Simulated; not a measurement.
# CaP: band-structure calculation (part 1 of 2)

System: CaP (P-62m, 12 atoms in the cell).
Method: DFT, r2SCAN+rVV10, plane waves, PAW, no spin polarisation.

The structure derives from a Materials Project entry. The geometry comes from this level: r2scan-rvv10. Figures and captions count atoms from 1; the log counts them from 0 in places.

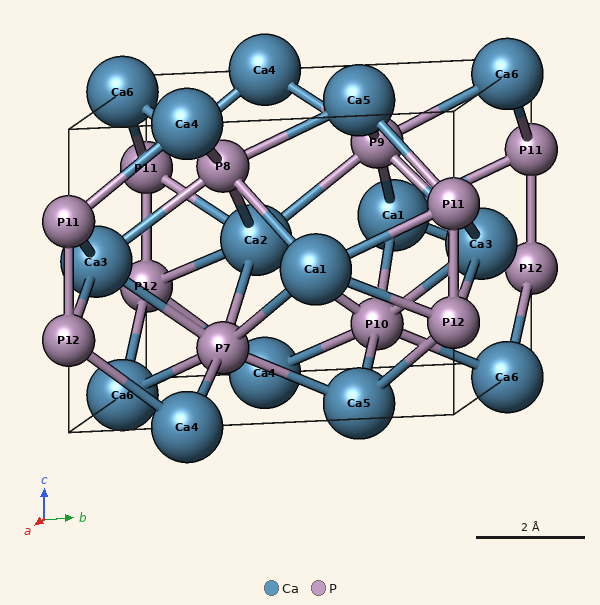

Figure 1. The structure (ball-and-stick view of the cell of the calculation, seen slightly off an axis; atoms are numbered from 1 in the order of the input). Near neighbours in the crystal (not all of them lie inside the picture): Ca has 6 P at 2.88 to 2.99 Å; P has 6 Ca at 2.88 to 2.99 Å and 1 P at 2.24 to 2.29 Å.

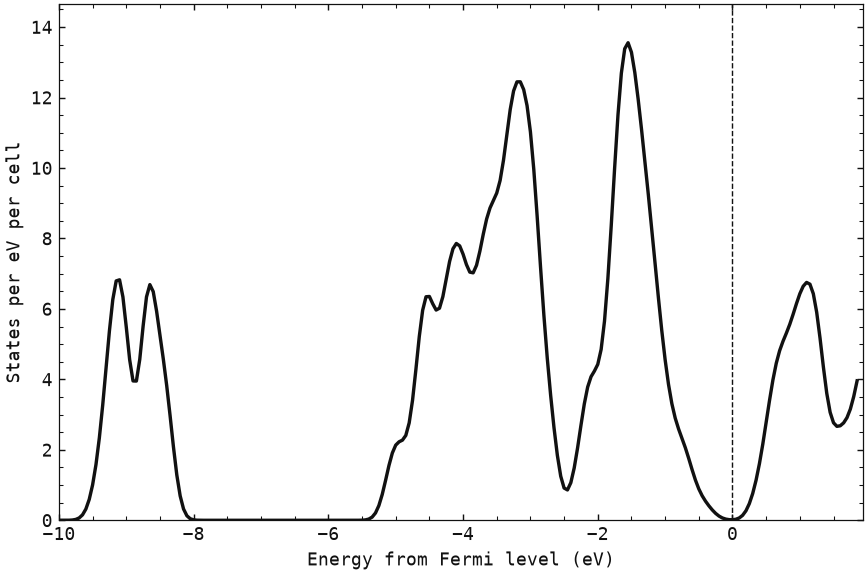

Figure 2. Density of states (the curve is built from the levels of the k mesh with Gaussians 0.3 eV wide, which also blur the band edges), with energies from the Fermi level. The curves stop near 1.9 eV above the Fermi level, where the computed bands end. Small ripples come from the finite k-point mesh.

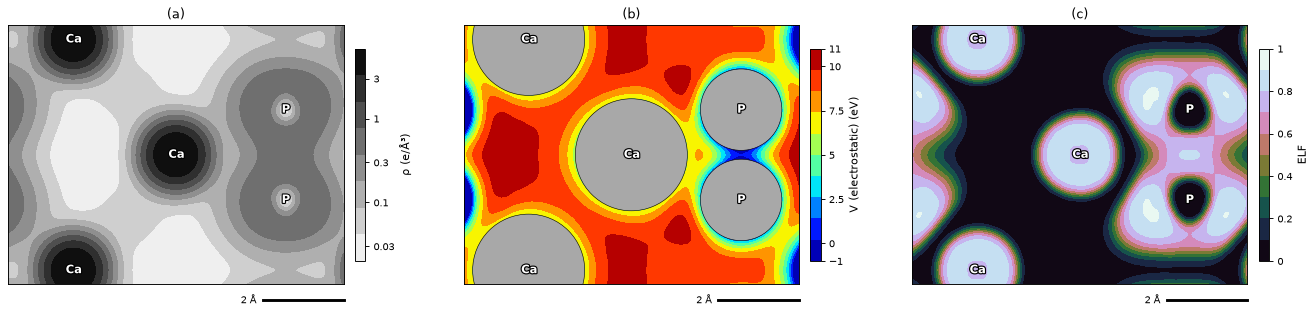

Figure 3. (a) valence charge density (pseudo); (b) electrostatic potential energy of an electron; (c) ELF on the (100) plane of the conventional cell. Grey discs, where drawn, cover atomic cores. P–P (2.24 Å): the density is about 0.68 e/Å³ at the midpoint, a local maximum along the line; the ELF peaks at about 0.80 between the atoms, which marks a covalent bond. Ca–P (2.94 Å): the density is about 0.18 e/Å³ at the midpoint, with its minimum of 0.15 e/Å³ about 1.3 Å from Ca; the ELF is about 0.30 at the midpoint, as expected for two separate closed shells. Away from the nuclei the density in this plane falls to 0.02 e/Å³ at its lowest. The strong features right at Ca lie inside the PAW spheres (semicore, d or f shells) and say nothing about bonding. Outside the cores the potential energy rises away from the atoms and is highest about 2.0 Å from the nearest atoms; outside the discs it spans about 11 eV, and its zero is arbitrary. The plotted fields are those of the smooth pseudo-waves, so they aren't physical inside the PAW spheres.

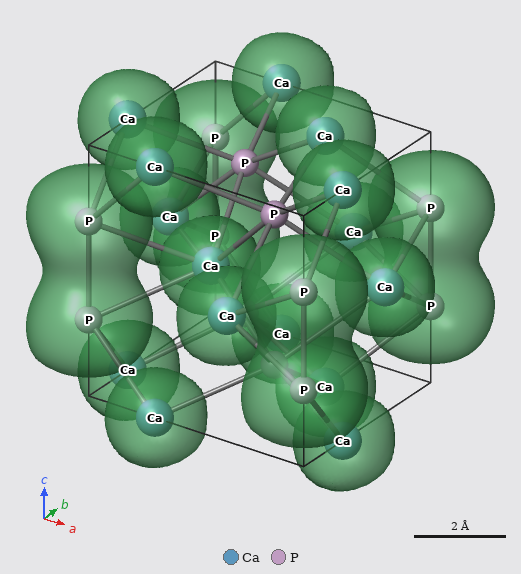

Figure 4. Isosurface of the valence charge density (pseudo) at 0.2 e/Å³ (green), seen slightly off an axis. Sticks mark near contacts. The outline is the cell set on symmetry axes. At this value the density breaks into separate islands; it holds about 80 % of the electrons treated as valence (semicore included). It is pinched off along the Ca–P (2.88 Å) and Ca–P (2.92 Å) contacts. On the grid the lowest density along these lines, outside the cores, is 0.68 e/Å³ (P–P, 2.24 Å), 0.17 e/Å³ (Ca–P, 2.88 Å), 0.62 e/Å³ (P–P, 2.29 Å) and 0.17 e/Å³ (Ca–P, 2.92 Å).

These pictures come from the run below.

## Input file
```yaml
crystal:
  lattice:
    - [7.6056935791, 0.0, 0.0]
    - [-3.8028467895, 6.5867238529, 0.0]
    - [0.0, 0.0, 5.7170471742]
  atoms:
    - { symbol: Ca, position: [0.0, 0.6422557607, 0.5] }
    - { symbol: Ca, position: [0.3577442393, 0.3577442393, 0.5] }
    - { symbol: Ca, position: [0.6422557607, 0.0, 0.5] }
    - { symbol: Ca, position: [0.0, 0.3077507621, 0.0] }
    - { symbol: Ca, position: [0.6922492379, 0.6922492379, 0.0] }
    - { symbol: Ca, position: [0.3077507621, 0.0, 0.0] }
    - { symbol: P, position: [0.6666666667, 0.3333333333, 0.2004516565] }
    - { symbol: P, position: [0.6666666667, 0.3333333333, 0.7995483435] }
    - { symbol: P, position: [0.3333333333, 0.6666666667, 0.7995483435] }
    - { symbol: P, position: [0.3333333333, 0.6666666667, 0.2004516565] }
    - { symbol: P, position: [0.0, 0.0, 0.6955940169] }
    - { symbol: P, position: [0.0, 0.0, 0.3044059831] }
kpoints:
  mp_grid: { grid: [6, 6, 6] }
  band_path:
    path:
      - [0.0, 0.0, 0.0]
      - [0.5, 0.0, 0.0]
      - [0.3333333333, 0.3333333333, 0.0]
      - [0.0, 0.0, 0.5]
      - [0.5, 0.0, 0.5]
      - [0.3333333333, 0.3333333333, 0.5]
    npoints: 1
hamiltonian:
  xc: r2scan
  dispersion: rvv10
scf:
  occupations: { method: fermi_dirac, width: 0.03 }
  n_extra_bands: 7
output:
  forces: true
  stress: true
  eigenvalues: true
  write_density: true
  write_potential: true
  elf: true
  volumetric_format: npy
```

Launched with:
```bash
dft run input.yaml --threads 4 --pin off --max-ram 4608MiB --backend cpu --events-out ev --progress --plain --runs-dir out
```

## Output
```
scf.n_extra_bands = 7 over 45 filled bands (N_el = 90.0): the run solves 52 bands
Engine: dft, x86_64-unknown-linux-gnu
Pseudopotentials: kind: paw
Pseudopotential: Ca, paw, valence charge 10, recommended cutoff 500 eV (meta_gga), Ca.paw
Pseudopotential: P, paw, valence charge 5, recommended cutoff 500 eV (meta_gga), P.paw
Functional definition: r2SCAN+rVV10
  parameter k0 = 0.174
  parameter k1 = 0.065
  parameter a1 = 4.9479
  exchange = r2scan_x(k0 = k0, k1 = k1, a1 = a1)
  correlation = r2scan_c + rvv10(11.95, 0.0093)
Crystal: 12 atoms, lattice volume = 286.405 Å³
Basis set: ecut = 500 eV, 7221 PW (Γ), exchange–correlation on 256×256×192 points (64 copies of the dense FFT grid, shifted against one another)
Bands: 52, of which v1, the nominal top of the filled ones, is band 45 counted from 1 (44 counted from 0)
Symmetry: 12 space group operations
Space group: P-62m (ITA 189), of the structure as read, at distance tolerance 6.6e-5 Å
k-points: 28 of 216 (time reversal used)
Non-local potential: Ca, projectors of the file, l = 0: 3, l = 1: 2, l = 2: 2
Non-local potential: P, projectors of the file, l = 0: 2, l = 1: 2, l = 2: 2
PAW form: soft (Blöchl's): semilocal exchange-correlation on the pseudo side does not see the compensation charge
rVV10 density: all electrons in the spheres
PAW frozen core: Ca, regenerated for the run's functional (the file was generated under x = pbe(κ = 0.804, μ = 0.2195149727645171), c = pbe(β = 0.06672455060314922))
PAW frozen core: P, regenerated for the run's functional (the file was generated under x = pbe(κ = 0.804, μ = 0.2195149727645171), c = pbe(β = 0.06672455060314922))
PAW one-centre angular grid: Ca, 302 points (default); XC on 160 Gauss nodes
PAW one-centre angular grid: P, 302 points (default); XC on 160 Gauss nodes
Initial density: superposition of atomic densities (neutral atoms: chi_scale 0, normalization atom), corrected by the library's trained network
Initial wavefunctions: pseudopotential atomic-orbital guess
Functional: x = r2scan, c = r2scan + rvv10(b = 11.95, C = 0.0093); τ floored in thin density (d = 2e-4 eV/Å³)
SCF iter   1: F=—  HF=-15492.778228 eV  |F-HF|=—  |Δ(HF+E_count)|=         —  Δρ=5.61e-3  dr2=8.18e-2  dr2_τ=5.41e-2  ethr=1.77e-3  ⟨swp⟩=16.1  Hψ=7812  notcnv=0
preconditioner: auto → Resta (q_TF=auto, 2.250 Å⁻¹)  ε∞=5.3  [insulator: Δε(μ)=0.556 eV  Ē_g=6.869 eV  σ=0.030 eV  W_gap=1.00  n_scr=58 (ndim 8)  ℏωp=14.2 eV  f_vac=0.000  D(μ)=0.00/eV (n_scr^D=0)  ε∞_Penn≈5.3]
SCF iter   2: F=—  HF=-15493.095099 eV  |F-HF|=—  |Δ(HF+E_count)|=   3.17e-1  Δρ=3.00e-3  dr2=2.61e-2  dr2_τ=5.31e-4  ethr=9.09e-5  ⟨swp⟩=3.7  Hψ=3310  notcnv=0  defer=34
SCF iter   3: F=—  HF=-15493.090357 eV  |F-HF|=—  |Δ(HF+E_count)|=   4.74e-3  Δρ=5.60e-4  dr2=7.92e-4  dr2_τ=1.24e-4  ethr=2.90e-5  ⟨swp⟩=2.7  Hψ=2729  notcnv=0  defer=34
SCF iter   4: F=—  HF=-15493.090691 eV  |F-HF|=—  |Δ(HF+E_count)|=   3.34e-4  Δρ=1.53e-4  dr2=8.46e-5  dr2_τ=1.08e-5  ethr=8.81e-7  ⟨swp⟩=2.6  Hψ=2470  notcnv=0  defer=34
SCF iter   5: F=—  HF=-15493.090359 eV  |F-HF|=—  |Δ(HF+E_count)|=   3.32e-4  Δρ=3.56e-5  dr2=3.40e-6  dr2_τ=2.44e-7  ethr=9.40e-8  ⟨swp⟩=3.0  Hψ=2937  notcnv=0  defer=34
SCF iter   6: F=-15493.090360 eV  HF=-15493.090360 eV  |F-HF|=4.95e-8  |Δ(HF+E_count)|=   1.56e-6  Δρ=6.00e-6  dr2=8.89e-8  dr2_τ=5.64e-9  ethr=1.11e-10  ⟨swp⟩=19.0  Hψ=12349  notcnv=0
SCF 1 converged in 6 iterations: F = -15493.090360 eV  dr2 = 8.89e-8
  greatest PAW one-centre occupation: 0.995 electrons in one spin orbital (limit 2), on the Ca atom at site 5 (counted from 0), in its partial waves of l = 0
NSCF: frozen V_eff on 6 k-points
SCF converged after 6 iterations
Free energy (F): -15493.090360 eV
Harris-Foulkes:  -15493.090360 eV  (|F-HF|=4.95e-8)
Internal energy: -15493.090359 eV  (E = F + TS)
E sigma→0 (E₀):  -15493.090360 eV
Entropy (-TS):   -0.000001 eV (-0.000 meV/atom)
Fermi energy:    7.511228 eV
--- Per-component energies (eV) ---
  E_band       = -864.600683
  E_kinetic    = 2095.140842
  E_local      = -4886.643719  (includes V_loc(G=0)·N_el)
  E_nonlocal   = 578.296705
  E_hartree    = 1617.529654
  E_xc         = -1169.296306
  E_vxc        = -1558.861609  (∫ρ·V_xc dr)
  E_paw        = -8637.472216  (= ΣΔE_a)
  E_vpaw       = -414.481910  (= ΣTr[D̂ρ^β])
  E_aug_tail   = -0.000015  (compensation charges beyond the density's cutoff)
  E_vtau       = 86.887879  (kinetic-family band-sum trace: ∫τ·v_τ [+ j·A + Jᵃ·Aᵃ] dr)
  E_ewald      = -5088.776259
  E_core_change = -1.869045  (= ΣΔE_core)
  E_smearing   = -0.000001  (= −TS)
  E_closure    = 0.000000  (closes the sum)
  Σ components = -15493.090360   (vs F -15493.090360, Δ=0.00e0)
--- Forces (eV/Å), atoms counted from 1 ---
  atom   1  Ca     0.00083724    -0.00145015     0.00000000
  atom   2  Ca     0.00083724     0.00145015     0.00000000
  atom   3  Ca    -0.00167449     0.00000000     0.00000000
  atom   4  Ca    -0.00019317     0.00033458     0.00000000
  atom   5  Ca    -0.00019317    -0.00033458     0.00000000
  atom   6  Ca     0.00038634    -0.00000000     0.00000000
  atom   7  P     -0.00000000    -0.00000000     0.03723129
  atom   8  P     -0.00000000    -0.00000000    -0.03723129
  atom   9  P     -0.00000000    -0.00000000    -0.03723129
  atom  10  P     -0.00000000    -0.00000000     0.03723129
  atom  11  P      0.00000000     0.00000000     0.02684128
  atom  12  P      0.00000000     0.00000000    -0.02684128
  max |Σ_I F_I| component: 2.33e-17 eV/Å
--- Stress (GPa, compression-positive) ---
        0.017750       0.000000       0.000000
        0.000000       0.017750       0.000000
        0.000000       0.000000      -0.061892
  P = ⅓ Tr σ = -0.0088 GPa (-0.088 kbar)
--- Band table (eV; the first three rows and the last of 28) ---
  k-point 0: bands = ["-35.2176", "-35.2143", "-35.2143", "-34.9152", "-34.9118", "-34.9118", "-15.4335", "-15.4301", "-15.4095", "-15.4095", "-15.3838", "-15.3739", "-15.3739", "-15.3458", "-15.3458", "-15.1607", "-15.1411", "-15.1382", "-15.1382", "-15.0976", "-15.0976", "-15.0702", "-15.0702", "-15.0590", "-5.1022", "-4.6589", "-4.5089", "-0.9291", "-0.9053", "-0.8969", "2.3979", "2.6800", "2.9706", "3.4807", "3.4807", "3.5214", "3.5214", "4.4775", "4.4775", "5.8815", "5.8815", "5.9450", "5.9450", "7.2259", "7.2259", "8.7900", "8.9400", "8.9400", "9.1294", "9.1294", "9.9671", "9.9671"]
```

The r2SCAN+rVV10 single point behind this (12 atoms in its input) took 20 s of wall time on 4 threads of Intel Xeon 6975P-C (Granite Rapids), with a peak memory of 1.6 GiB. The host was shared, so the time is rough. The program was a development build.
